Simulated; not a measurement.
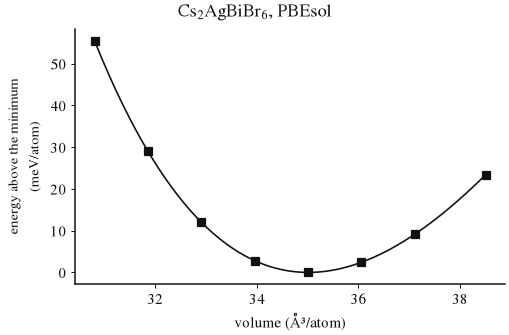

The plot gives the computed energy above the minimum against volume for Cs₂AgBiBr₆, space group Fm-3m (No. 225).

Cell as given: a = 7.911 Å, b = 7.911 Å, c = 7.911 Å, α = 60.00°, β = 60.00°, γ = 60.00°; 10 atoms.

Computed with an electronic-structure code: third-order Birch-Murnaghan fit to density functional energies at scaled volumes of the given relaxed cell, shape and atoms relaxed at each volume (as far as symmetry leaves them free); energies count from the fitted minimum; plane waves with PAW datasets, Γ-centred k mesh. Level: PBEsol, no spin polarisation.

- wave cutoff: 420 eV
- k mesh: 4×4×4
- occupations: Gaussian
- smearing width: 0.02 eV

### What equilibrium volume and bulk modulus follow from the curve?

A third-order Birch–Murnaghan fit gives V0 = 35.01 Å³/atom, B0 = 26.5 GPa and B′ = 5.6.

Time and hardware: 8 of the runs behind this (inputs of 10 atoms) needed 14 to 32 s of wall time each (median 16 s), on 2 threads of Arm Neoverse V2 or Intel Xeon Platinum 8259CL (Skylake/Cascade Lake). The hosts were shared, so the times are rough. The program was a development build.
